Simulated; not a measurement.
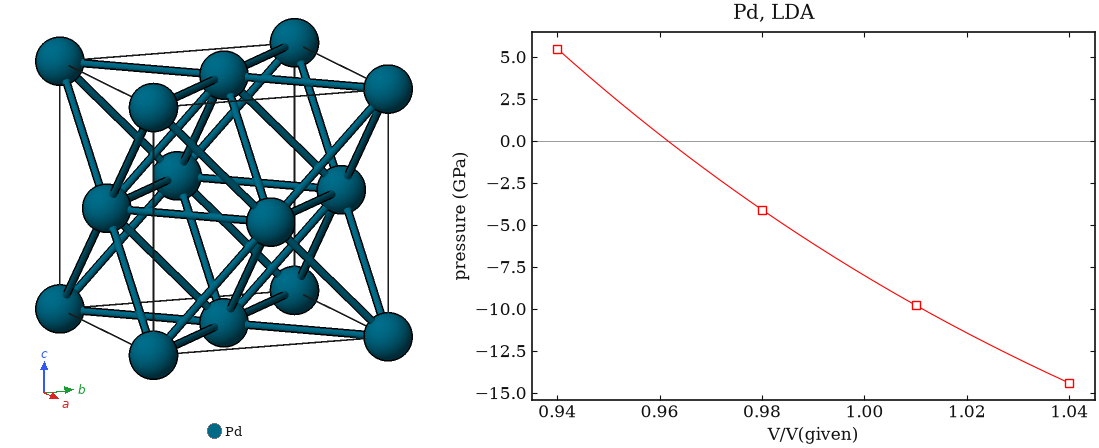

The figure shows the pressure against V/V(given) for Pd, space group Fm-3m (No. 225). The conventional cell is drawn beside the plot.

Cell as given: a = 2.751 Å, b = 2.751 Å, c = 2.751 Å, α = 60.00°, β = 60.00°, γ = 60.00°; 1 atom.

Calculation: periodic Kohn-Sham DFT of a crystal at fixed atoms, scaled to the stated factor times the given cell; pressure positive in compression. Level: LDA.

```tsv
setting	value
method	frozen-core PAW
relativity	scalar
k mesh	18×18×18
occupations	Fermi–Dirac
smearing width	0.05 eV
wave cutoff	420 eV
PAW set	soft_2
```

V(given) is 14.71 Å³/atom.

The numbers behind the figure:

```
V/V(given)  pressure (GPa)
      0.94             5.5
      0.98            -4.1
      1.01            -9.8
      1.04           -14.4
```

Caveats: PAW files made with PBE.

Time and hardware: 4 timed runs behind this needed 2.5 to 3.6 s of wall time each, on one thread of Arm Neoverse V1 or Intel Xeon Platinum 8488C (Sapphire Rapids). The hosts were shared, so the times are rough. The program was a development build.
